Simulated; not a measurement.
WS₂

The calculation's input:

```
crystal:
  lattice:
    - [3.1254814186, 0.0, 0.0]
    - [-1.5627407093, 2.7067463075, 0.0]
    - [0.0, 0.0, 16.9531110566]
  atoms:
    - { symbol: W, position: [0.3354668423, 0.6732100907, -0.0019563242] }
    - { symbol: S, position: [0.6743525804, 0.3528905637, 0.9184982786] }
    - { symbol: S, position: [0.6568472439, 0.307232679, 0.0834580455] }
basis:
  ecutwfc: 420
kpoints:
  mp_grid: { grid: [12, 12, 2] }
hamiltonian:
  xc: lda
scf:
  occupations: { method: gaussian, width: 0.05 }
output:
  forces: true
  stress: true
  eigenvalues: true
  write_density: true
  write_potential: true
  elf: true
  volumetric_format: npy
relax:
  adjacent_minimum: "off"
  f_tol: 0.01
  max_steps: 80
```

Run with:

```sh
dft run input.yaml --threads 1 --pin off --max-ram 2560MiB --backend cpu --events-out ev --progress --plain --runs-dir out
```

Below, planes, directions and counts refer to the conventional cell (a = 3.13 Å, b = 3.13 Å, c = 16.95 Å, α = 90.00°, β = 90.00°, γ = 120.00°).

The fields are those of the relaxed geometry.

Space group P-6m2; a structure from a database of computed crystals, not necessarily the ambient phase; changed on purpose from its base cell (all atoms moved at random, sigma 0.05 A a component; relaxed back).

Method: DFT LDA, scalar-relativistic, plane waves, PAW.

Core electrons are frozen (PAW), and the valence fields are smoothed inside the atomic spheres.

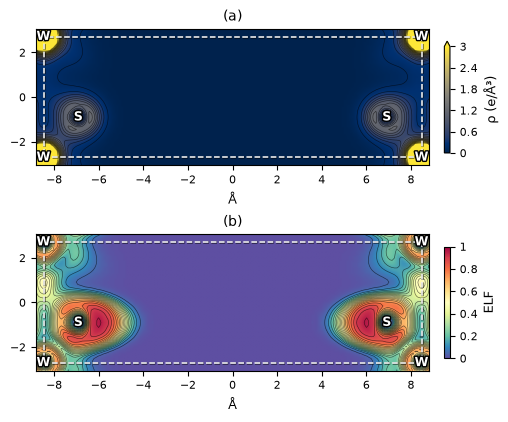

Figure 1. (a) valence pseudo-density; (b) electron localisation function on the (110) plane of the conventional cell.

### Describe what can be read from this map.

- The plane passes through W and S nuclei.
- W–S (2.39 Å): ρ at the midpoint is about 0.65 e/Å³; the ELF peaks at about 0.85 in the valence shell of S, 0.8 Å from its nucleus, and is about 0.50 at the midpoint.
- The density dies away to nearly zero in the voids.
- The features right at W lie inside the PAW spheres, where the map follows smoothed inner orbitals and isn't to be read closely.

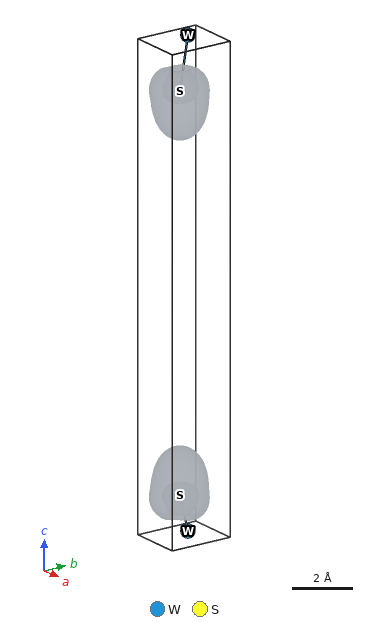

Figure 2. Isosurface of the ELF at 0.75 (grey), seen slightly off an axis. Core shells and regions of very low density are left out. Sticks mark near contacts.

### Identify the bonds, lone pairs and shells in this picture.

The ELF exceeds this value in two regions wrapped around S (the valence shell of each), counted in one cell of 3 atoms. Regions shared between cells count once. Along the contacts the grid gives the following. W–S (2.38 Å): the ELF peaks at about 0.85 in the valence shell of S, 0.8 Å from its nucleus, and is about 0.50 at the midpoint.

### Metal or insulator at this level of theory?

It is gapped, with a Kohn–Sham gap of 2.0 eV on the k-point mesh (the band edges may lie off the mesh, which would make the gap smaller).

Time and hardware: the LDA relaxation behind this (3 atoms in its input) took 3.3 min of wall time on one thread of Arm Neoverse V1, with a peak memory of 0.6 GiB. The host was shared with other jobs. The program was a development build.
